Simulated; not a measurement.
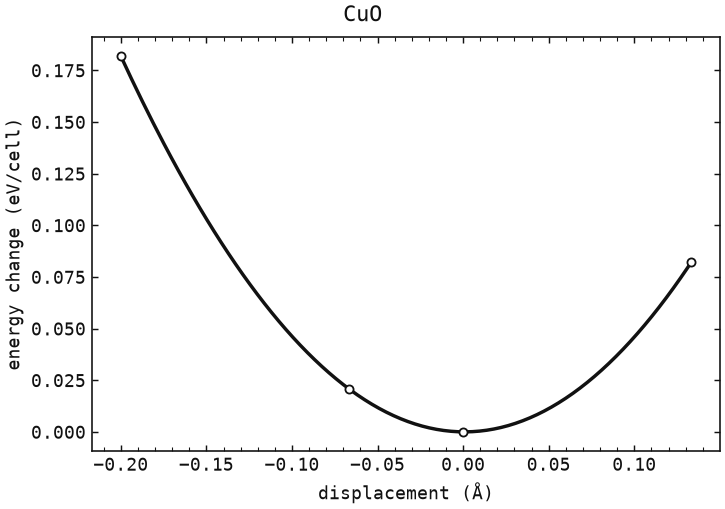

The picture above shows the energy change against displacement for CuO, space group Cccm (No. 66).

The given structure:
```xyz
4
Lattice="2.0821 -2.0879 0.0000 2.0821 2.0879 0.0000 0.0000 0.0000 5.1513" Properties=species:S:1:pos:R:3 pbc="T T T"
Cu    1.0411    1.0440    0.0000
Cu    1.0411   -1.0440    2.5756
O     2.0821    0.0000    1.2878
O     2.0821    0.0000    3.8634
```

Calculation: one atom of a crystal moved along a line, all else fixed, by plane-wave density functional theory with PAW datasets, free energies less that of the undisturbed cell, pressure positive in compression; scalar-relativistic. Level: PBE, no spin polarisation.

wave cutoff 420 eV; k mesh 16×16×10; occupations Gaussian; smearing width 0.15 eV; k shift (0, 0, 0) (mesh steps); start relaxed; moved atom 1; direction (0, 1, 0) (Cartesian unit vector).

From this curve and the settings, what does the calculation give for the force along the direction (sum over moved atoms) and pressure at the same points?

The force along the direction (sum over moved atoms) falls from 1.77 eV/Å at displacement −0.2000 Å to −1.22 eV/Å at 0.1333 Å, and changes sign near 0.00 Å. The pressure goes from 1.528 GPa at displacement −0.2000 Å to 0.694 GPa at 0.1333 Å, not monotonically, with a low of 0.006 GPa at 0.0000 Å.

```csv
displacement (Å),force along the direction (sum over moved atoms) (eV/Å),pressure (GPa)
-0.2000,1.77,1.528
-0.0667,0.62,0.180
0.0000,0.00,0.006
0.1333,-1.22,0.694
```

Limits of the calculation: no spin polarisation, a magnetic state may lie lower.

Time and hardware: 4 of the runs behind this (PBE single point; inputs of 4 atoms) took 25 to 82 s of wall time each, on one thread of Arm Neoverse V1. Launch command: `dft run input.yaml --threads 1 --pin off --max-ram 2560MiB --backend cpu --events-out ev --progress --plain --runs-dir out`. The hosts were shared with other jobs. The program was a development build.
